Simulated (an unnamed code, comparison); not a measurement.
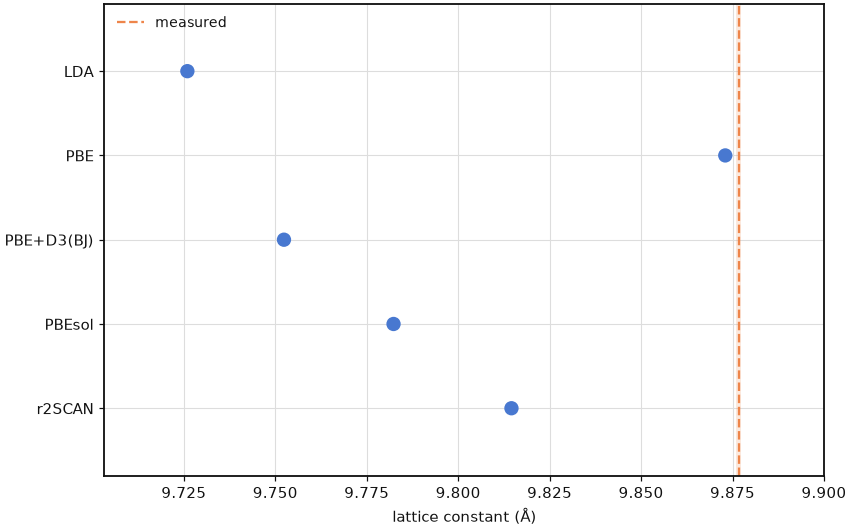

The figure shows the lattice constant a (Cmce, standard setting) by several levels of theory beside the measured value for FeSi₂ (beta, orthorhombic), space group Cmce (No. 64).

Computed with the unnamed code: density functional and related methods for the ideal system with static nuclei, beside a published experiment.

The measurement: powder XRD, Rietveld refinement; arc-melted ingot annealed 50 h at 1123 K.

Settings: LDA: 420 eV, k mesh 6×6×4, own relaxed cell; PBE: 420 eV, k mesh 6×6×4, own relaxed cell; PBE+D3(BJ): 420 eV, k mesh 6×6×4, own relaxed cell; PBEsol: 420 eV, k mesh 6×6×4, own relaxed cell; r2SCAN: 500 eV, k mesh 6×6×4, own relaxed cell.

What is the measured value?

The measured value is 9.8767 ± 0.0007 Å.

Which level comes nearest, and how far is each from the measurement?

Nearest: PBE. From nearest to farthest: PBE 9.873 (under 0.05 % off); r2SCAN 9.815 (−0.6 %); PBEsol 9.782 (−1.0 %); PBE+D3(BJ) 9.752 (−1.3 %); LDA 9.726 (−1.5 %) (values in Å).

Note: about the measurement and the calculation: same axis in the same Cmce setting; measured presumably at room temperature, computed for static nuclei.

The computed values:

| source | lattice constant (Å) |
| --- | --- |
| LDA | 9.726 |
| PBE | 9.873 |
| PBE+D3(BJ) | 9.752 |
| PBEsol | 9.782 |
| r2SCAN | 9.815 |
| measured | 9.877 |

Wall-clock times with 24 atoms in the input, where recorded: PBE single point, 26 s; PBE+D3(BJ) cell relaxation, 36 s; PBEsol cell relaxation, 38 s; LDA cell relaxation, 43 s; r2SCAN cell relaxation, 73 s; PBE cell relaxation, 3.5 min. They ran on 8 threads of AMD EPYC (Zen 3) or Intel Xeon 6975P-C (Granite Rapids). This isn't a like-for-like benchmark. The hosts were shared, and the unnamed code was a development build.
